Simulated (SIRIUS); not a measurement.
**TiS: 7 runs along one coordinate**

System: TiS (P-6m2, 2 atoms in the cell).
Method: Kohn-Sham DFT of a periodic cell, PBEsol, dojo-sr-pbesol-0.4.1-standard, no spin polarisation (SIRIUS 7.12.0).

The 7 runs differ only in the geometry, by an even scaling of the cell at fixed fractional positions. The structure derives from a Materials Project entry.

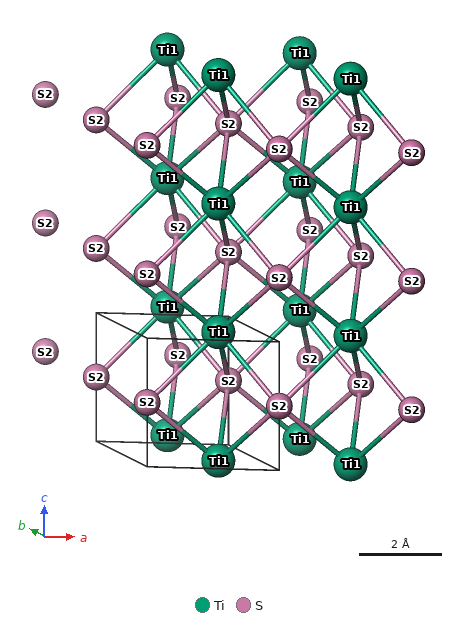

Figure 1. The structure of run 4 (ball-and-stick view of the cell of the calculation, repeated 2 × 2 × 3, seen slightly off an axis; atoms are numbered from 1 in the order of the input). An atom can appear more than once, as a periodic image.

**Input of run 4**
```
{
  "control": {
    "processing_unit": "cpu",
    "verbosity": 2,
    "num_bands_to_print": 16,
    "print_forces": true,
    "print_stress": true
  },
  "parameters": {
    "electronic_structure_method": "pseudopotential",
    "xc_functionals": ["XC_GGA_X_PBE_SOL", "XC_GGA_C_PBE_SOL"],
    "gk_cutoff": 9.2,
    "pw_cutoff": 18.4,
    "ngridk": [9, 9, 8],
    "shiftk": [0, 0, 0],
    "smearing": "fermi_dirac",
    "smearing_width": 0.0018374661,
    "num_bands": 16,
    "num_mag_dims": 0,
    "num_dft_iter": 100,
    "energy_tol": 1e-08,
    "density_tol": 1e-06
  },
  "iterative_solver": {
    "type": "davidson",
    "min_tolerance": 1e-10
  },
  "mixer": {
    "type": "anderson",
    "beta": 0.7,
    "max_history": 8
  },
  "settings": {
    "tol_ne": 1e-10,
    "pseudo_grid_cutoff": 6.5
  },
  "unit_cell": {
    "lattice_vectors": [
      [1.0, 0.0, 0.0],
      [-0.500000000015, 0.86602540379, 0.0],
      [0.0, 0.0, 0.984662977588]
    ],
    "lattice_vectors_scale": 6.1740579794,
    "atom_coordinate_units": "lattice",
    "atom_types": ["Ti", "S"],
    "atom_files": {
      "Ti": "Ti.json",
      "S": "S.json"
    },
    "atoms": {
      "Ti": [
        [0.6666666667, 0.3333333333, 0.0]
      ],
      "S": [
        [0.0, 0.0, 0.5]
      ]
    }
  }
}
```

Command:
```bash
upf_to_json Ti.upf
upf_to_json S.upf
OMP_NUM_THREADS=1 sirius.scf --input=sirius.json --output=out.json --task=0
```

Run 2 has the same physical settings and fractional positions; its lattice vectors (Å) are:
```
   3.223014    0.000000    0.000000
  -1.611507    2.791212    0.000000
   0.000000    0.000000    3.173583
```

**Results, with one run withheld**

| run | volume per atom (Å³) | free energy per atom, from the lowest run given (meV) | pressure (GPa) |
| --- | --- | --- | --- |
| 1 | 13.978 | 2.03 | 4.03 |
| 2 | 14.275 | ? | ? |
| 3 | 14.572 | 0.00 | −2.70 |
| 4 | 14.870 | 7.69 | −5.55 |
| 5 | 15.167 | 20.37 | −8.09 |
| 6 | 15.465 | 37.51 | −10.35 |
| 7 | 15.762 | 58.63 | −12.38 |

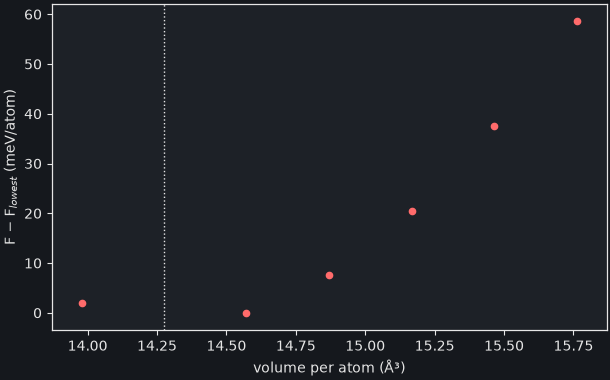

Figure 2. Free energy per atom of the runs given; the dotted line marks run 2.

Fit the runs given and predict run 2.

A cubic polynomial in V^(−2/3) (the Birch–Murnaghan form), fitted to the 6 runs given, misses them by at most 0.02 meV per atom. With x = V^(−2/3) − 0.16478 Å⁻², it reads F = 10.642 − 5306.4 x + 5.4664e+05 x² + 6.5088e+05 x³ (meV per atom). At run 2 it gives −2.10 meV per atom, and the run itself gives −2.11. The slope of the fit gives a pressure −dF/dV of 0.48 GPa there, and the run prints 0.48 GPa. The fit has its minimum at 14.318 Å³ per atom, where V d²F/dV² gives 159 GPa. Cell shape and fractional positions are held, so this is the stiffness under even scaling; the relaxed bulk modulus wasn't computed.

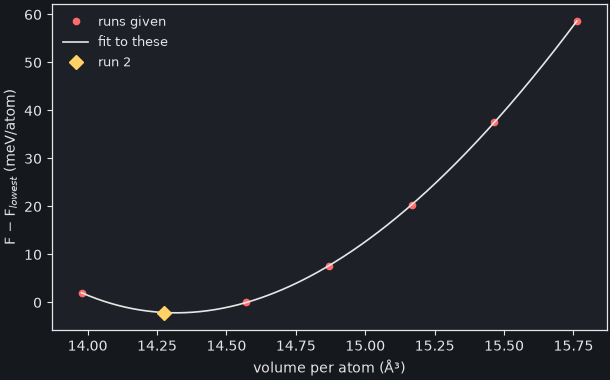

Figure 3. The fit and the withheld run.

**Some lines of the output (run 2)**
```
[...]
[find] Efermi                         :       0.52007731
[find] Total energy                   :     -70.43850088 (Ha),    -140.87700176 (Ry)
[find] Free energy (E-TS)             :     -70.43860143 (Ha),    -140.87720286 (Ry)
[find] Efermi                         :       0.52007482
[find] Total energy                   :     -70.43850090 (Ha),    -140.87700181 (Ry)
[find] Free energy (E-TS)             :     -70.43860145 (Ha),    -140.87720290 (Ry)
[find] Efermi                         :       0.52007512
[find] Total energy                   :     -70.43850091 (Ha),    -140.87700182 (Ry)
[find] Free energy (E-TS)             :     -70.43860146 (Ha),    -140.87720292 (Ry)
[find] Efermi                         :       0.52007510
[find] Total energy                   :     -70.43850091 (Ha),    -140.87700183 (Ry)
[find] Efermi                         :       0.52007494
[find] Efermi                         :       0.52007457
[find] Efermi                         :       0.52007451
```

Time and hardware: 7 timed runs behind this (PBEsol single point; inputs of 2 atoms) took 53 to 62 s of wall time each (median 58 s), on one thread of Intel Xeon Platinum 8259CL (Skylake/Cascade Lake). The hosts were shared with other jobs, which can slow a run.
